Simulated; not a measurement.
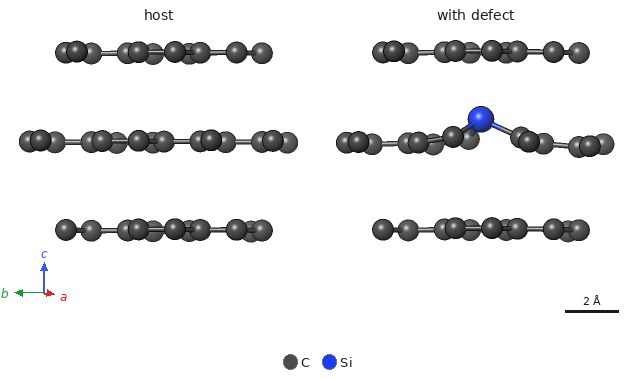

Left: perfect C. Right: the same region with one point defect, after relaxing the atoms in a supercell of 36 sites. A ball-and-stick model of the atoms within 5.6 Å of one point, in a slice 3.4 Å thick across the line of sight, seen from a free direction.

These are results of DFT, PBE, plane-wave PAW, default files, scalar-relativistic, not measurements. Settings: plane-wave cutoff 420 eV; k-point mesh 3 × 3 × 3; occupations fermi dirac; smearing width 0.01 eV; no spin polarisation. The axes drawn are those of the host's conventional cell.

What kind of defect was made?

Answer. A carbon atom is replaced by silicon.

The charge state of the cell is 0.

What does the relaxation do around it?

Answer. In the host the C atom has 3 C at 1.43 Å; the Si atom ends with 3 C at 1.73 Å. Of the host's atoms, a carbon atom moves furthest from its site, by 0.22 Å. The Si atom itself moves 0.84 Å from where it was put.

Limits of the set-up: the periodic images lie only 6.8 Å apart, so the values are limited by the cell's size.

Run time: the run behind this (36 atoms in its input) took 3.9 min on one thread of Arm Neoverse V2. Command: `dft run input.yaml --threads 1 --pin off --max-ram 2560MiB --backend cpu --events-out ev --progress --plain --runs-dir out`. The machine was shared, and the program was a development build.
